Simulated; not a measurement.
# W₃O: 7 runs along one coordinate

System: W₃O (Cccm, 8 atoms in the cell).
Method: DFT PBEsol, scalar-relativistic, plane waves, PAW, no spin polarisation.

The 7 runs differ only in the geometry, by a strain of the cell at fixed fractional positions. Against run 4, the strain is εxx = −0.01 η, εxy = η and εyy = −0.01 η. The structure derives from a Materials Project entry.

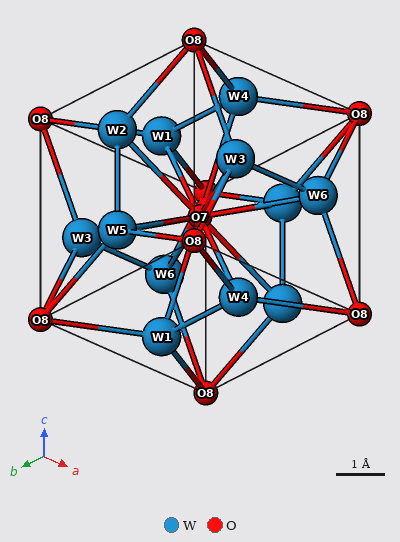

Figure 1. The structure of run 4 (ball-and-stick view of the cell of the calculation, seen at an oblique angle; atoms are numbered from 1 in the order of the input).

## Input of run 4
```yaml
crystal:
  lattice:
    - [4.831349681, 0.0362351226, 0.0]
    - [0.0362351226, 4.831349681, 0.0]
    - [0.0, 0.0, 4.831349681]
  atoms:
    - { symbol: W, position: [0.5, 0.75, 0.0] }
    - { symbol: W, position: [0.0, 0.5, 0.75] }
    - { symbol: W, position: [0.25, 0.0, 0.5] }
    - { symbol: W, position: [0.5, 0.25, 0.0] }
    - { symbol: W, position: [0.0, 0.5, 0.25] }
    - { symbol: W, position: [0.75, 0.0, 0.5] }
    - { symbol: O, position: [0.5, 0.5, 0.5] }
    - { symbol: O, position: [0.0, 0.0, 0.0] }
basis:
  ecutwfc: 420
kpoints:
  mp_grid: { grid: [8, 8, 8] }
hamiltonian:
  xc: pbesol
scf:
  occupations: { method: gaussian, width: 0.15 }
output:
  forces: true
  stress: true
  eigenvalues: true
```

Command:
```bash
dft run input.yaml --threads 2 --pin off --max-ram 5120MiB --backend cpu --events-out ev --progress --plain --runs-dir out
```

Run 5 differs from it as follows:
```diff
-    - [4.831349681, 0.0362351226, 0.0]
-    - [0.0362351226, 4.831349681, 0.0]
+    - [4.831349681, 0.0905878065, 0.0]
+    - [0.0905878065, 4.831349681, 0.0]
```

## Results, with one run withheld

```tsv
run	strain parameter η (%)	free energy per atom, from the lowest run given (meV)	pressure (GPa)
1	−3.7502	1.80	0.26
2	−2.2501	0.44	0.04
3	−0.3750	0.00	−0.03
4	0.0000	0.09	−0.02
5	1.1251	?	?
6	1.5001	1.02	0.13
7	1.8751	1.39	0.19
```

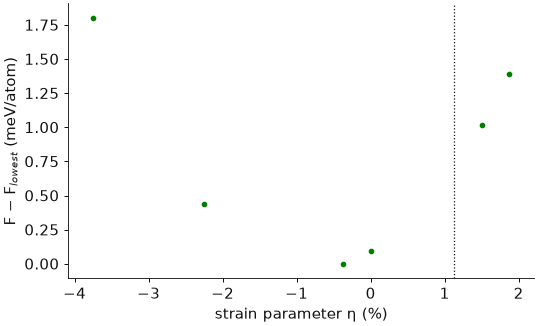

Figure 2. Free energy per atom of the runs given; the dotted line marks run 5.

Estimate the energy of run 5 from the others.

A cubic polynomial in the coordinate, fitted to the 6 runs given, misses them by at most 0.01 meV per atom. With x = η + 0.5000, it reads F = −0.011842 + 0.099008 x + 0.20518 x² + 0.0009705 x³ (meV per atom). At run 5 it gives 0.70 meV per atom, and the run itself gives 0.71. The fit has its minimum at η = −0.7417 %.

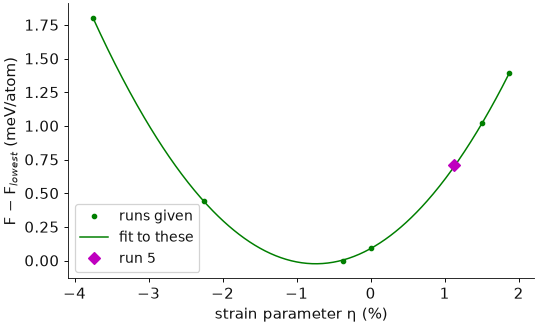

Figure 3. The fit and the withheld run.

## Output, shortened to warnings, some set-up lines, iterations and results (run 5)
```
Basis set: ecut = 420 eV, 2193 PW (Γ), exchange–correlation on 72×72×72 points (8 copies of the dense FFT grid, shifted against one another)
Symmetry: 8 space group operations
k-points: 105 of 512
Initial density: superposition of atomic densities (neutral atoms: chi_scale 0, normalization atom), corrected by the library's trained network
[...]
SCF iter   1: F=—  HF=-62649.472161 eV  |F-HF|=—  |Δ(HF+E_count)|=         —  Δρ=3.04e-2  dr2=9.50e-1  ethr=1.77e-3  ⟨swp⟩=4.6  Hψ=22623  notcnv=0
SCF iter   2: F=—  HF=-62649.340512 eV  |F-HF|=—  |Δ(HF+E_count)|=   1.32e-1  Δρ=1.30e-2  dr2=1.82e-1  ethr=9.89e-4  ⟨swp⟩=2.0  Hψ=7505  notcnv=0  defer=18
SCF iter   3: F=—  HF=-62649.308565 eV  |F-HF|=—  |Δ(HF+E_count)|=   3.19e-2  Δρ=1.84e-3  dr2=2.15e-3  ethr=1.90e-4  ⟨swp⟩=2.0  Hψ=8069  notcnv=0  defer=18
SCF iter   4: F=—  HF=-62649.308290 eV  |F-HF|=—  |Δ(HF+E_count)|=   2.75e-4  Δρ=1.47e-4  dr2=1.84e-5  ethr=2.24e-6  ⟨swp⟩=2.3  Hψ=8346  notcnv=0  defer=18
SCF iter   5: F=—  HF=-62649.308312 eV  |F-HF|=—  |Δ(HF+E_count)|=   2.16e-5  Δρ=3.86e-5  dr2=2.24e-6  ethr=1.92e-8  ⟨swp⟩=2.3  Hψ=9335  notcnv=0  defer=82
SCF iter   6: F=—  HF=-62649.308311 eV  |F-HF|=—  |Δ(HF+E_count)|=   5.16e-7  Δρ=6.99e-6  dr2=1.05e-7  ethr=2.33e-9  ⟨swp⟩=2.2  Hψ=8565  notcnv=0  defer=85
SCF iter   7: F=-62649.308311 eV  HF=-62649.308311 eV  |F-HF|=3.93e-10  |Δ(HF+E_count)|=   2.15e-8  Δρ=1.18e-6  dr2=1.37e-9  ethr=1.04e-10  ⟨swp⟩=9.2  Hψ=21982  notcnv=0
SCF 1 converged in 7 iterations: F = -62649.308311 eV  dr2 = 1.37e-9
SCF converged after 7 iterations
Free energy (F): -62649.308311 eV
Harris-Foulkes:  -62649.308311 eV  (|F-HF|=3.93e-10)
Internal energy: -62649.230155 eV  (E = F + TS)
E sigma→0 (E₀):  -62649.269233 eV
Entropy (-TS):   -0.078156 eV (-9.770 meV/atom)
Fermi energy:    19.947336 eV
--- Per-component energies (eV) ---
  E_band       = -582.429500
  E_kinetic    = 3043.891679
  E_local      = -4400.211484  (includes V_loc(G=0)·N_el)
  E_nonlocal   = 126.235688
  E_hartree    = 1546.413925
  E_xc         = -1732.331619
  E_vxc        = -1612.958147  (∫ρ·V_xc dr)
  E_paw        = -50919.680361  (= ΣΔE_a)
  E_vpaw       = -832.219923  (= ΣTr[D̂ρ^β])
  E_aug_tail   = 0.003970  (compensation charges beyond the density's cutoff)
  E_ewald      = -10314.953281
  E_core_change = 1.401329  (= ΣΔE_core)
  E_smearing   = -0.078156  (= −TS)
  E_closure    = -0.000000  (closes the sum)
  Σ components = -62649.308311   (vs F -62649.308311, Δ=0.00e0)
--- Forces (eV/Å), atoms counted from 1 ---
  atom   1  W     -0.30716853     0.01232127     0.00000000
  atom   2  W      0.00000000     0.00000000     0.00000000
  atom   3  W      0.01232127    -0.30716853     0.00000000
  atom   4  W      0.30716853    -0.01232127     0.00000000
  atom   5  W      0.00000000     0.00000000    -0.00000000
  atom   6  W     -0.01232127     0.30716853     0.00000000
  atom   7  O     -0.00000000     0.00000000     0.00000000
  atom   8  O      0.00000000     0.00000000     0.00000000
  max |Σ_I F_I| component: 7.63e-17 eV/Å
--- Stress (GPa, compression-positive) ---
        0.179906      -0.433905       0.000000
       -0.433905       0.179906       0.000000
        0.000000       0.000000      -0.123409
  P = ⅓ Tr σ = 0.0788 GPa (0.788 kbar)
```

Notes: Spin–orbit coupling is left out, which matters for W.

Timing: 7 timed runs behind this (PBEsol single point; inputs of 8 atoms) needed 34 to 36 s of wall time each (median 35 s), on 2 threads of Intel Xeon at 2.5 GHz (Skylake/Cascade Lake). The hosts were shared, so the times are rough. The program was a development build.
